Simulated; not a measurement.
GaAs

```
As Ga
1.0
     4.95610    0.00000    0.00000
     0.00000    5.26341    0.00000
     0.00000    0.00000    2.96967
As Ga
2 2
Direct
  0.00000 0.00000 0.95242
  0.50000 0.50000 0.45242
  0.00000 0.50000 0.10206
  0.50000 0.00000 0.60206
```

Space group Imm2; a cell that goes back to a database of computed crystals (as listed there, or changed since), not necessarily the ambient phase; computed pressure about −5 GPa in this cell.

All numbers below come from Kohn-Sham DFT of a periodic cell, HSE06 form with a typed share of exact exchange, built-in PAW.

Core electrons are frozen (PAW), and the valence fields are smoothed inside the atomic spheres.

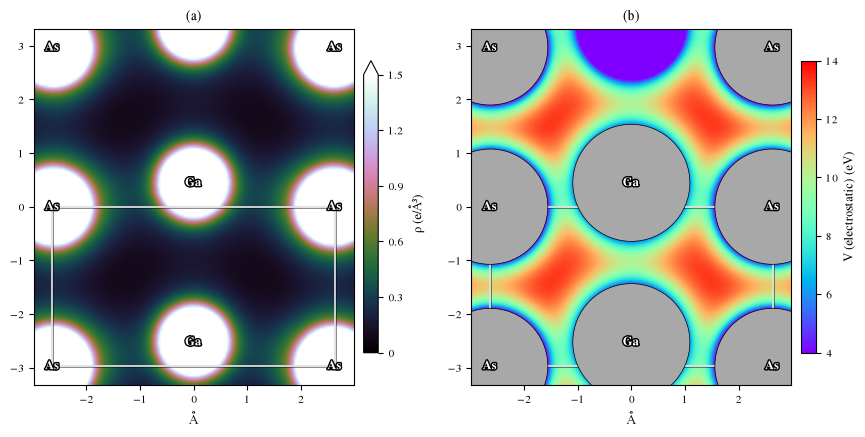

Figure 1. (a) valence charge density (pseudo); (b) electrostatic potential (local pseudopotential plus Hartree) felt by an electron on the (100) plane of the conventional cell. Grey discs cover the atomic cores in the potential map.

> What do the fields say about this system?

The section cuts through As and Ga sites.
Ga–As (2.67 Å): ρ at the midpoint is about 0.34 e/Å³.
Between the atoms the lowest density in this plane is 0.08 e/Å³.
Outside the cores the potential energy rises away from the atoms and is highest about 1.8 Å from the nearest atoms; its zero is arbitrary.

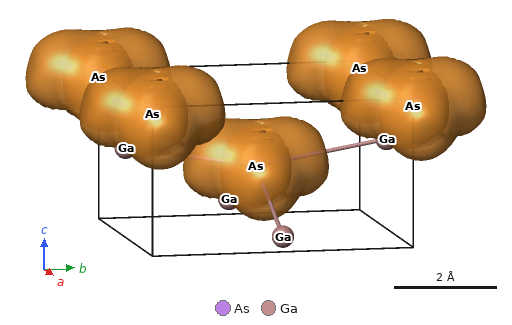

Figure 2. Isosurface of the electron localisation function at 0.6 (orange), seen slightly off an axis. Only the valence region is drawn (cores and ρ < 0.01 e/Å³ removed). Sticks mark near contacts.

> Describe the localisation domains.

At this value the surface marks out two regions on As in which the atom's valence shell and bonds are merged, counted in one cell of 4 atoms. Regions shared between cells count once. Profiles from the grid: Ga–As (2.67 Å): the ELF peaks at about 0.75 between the atoms.

> Does the calculation give a band gap?

It is gapless in this calculation (a metal or semimetal).

Time and hardware: the run behind this (2 atoms in its input) took 43 s on 2 threads of Intel Xeon at 2.7 GHz, with a peak memory of 1.1 GiB. Launch command: `dft run input.yaml --threads 2 --pin off --max-ram 5632MiB --backend cpu --events-out ev --progress --plain --runs-dir out`. The host was shared with other jobs. The program was a development build.
